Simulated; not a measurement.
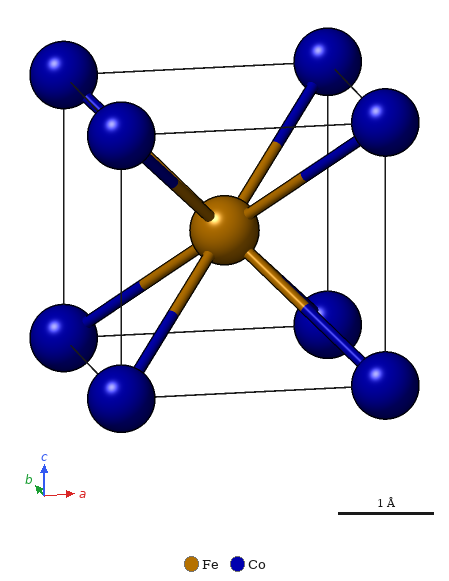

Normal modes of a crystal of FeCo, space group Pm-3m (No. 221), at the zone centre. A ball-and-stick model of the cell of the calculation, seen slightly off an axis.

Level of theory: DFT PBE, scalar-relativistic, plane waves, PAW. (plane-wave cutoff 420 eV; k-point mesh 20 × 20 × 20; occupations gaussian; smearing width 0.2 eV; collinear spin)

The frequencies depend somewhat on the k-mesh and the smearing.

**Which optical modes does it have, at what frequencies, and is it stable there?**

The calculation's cell holds 2 atoms, so there are 3 optical modes, in 1 level. The optical modes span T₁u. No level is unstable.

| level | symmetry | frequency (cm⁻¹) | activity |
| --- | --- | --- | --- |
| 1 | T₁u | 245 | infrared-active |

In this calculation the crystal has no gap, so free carriers would screen its infrared response.

The displacement patterns (one member of each degenerate set):

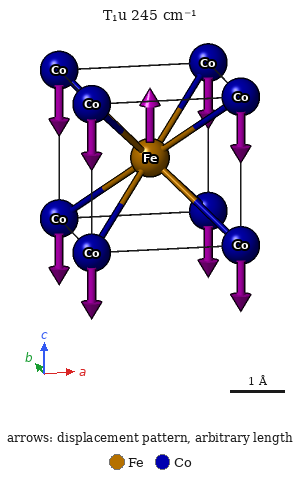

Run time: the PBE phonon run behind this took 13 min of wall time on one thread of Intel Xeon at 2.5 GHz (Skylake/Cascade Lake), with a peak memory of 1.6 GiB. The host was shared, and the program was a development build.
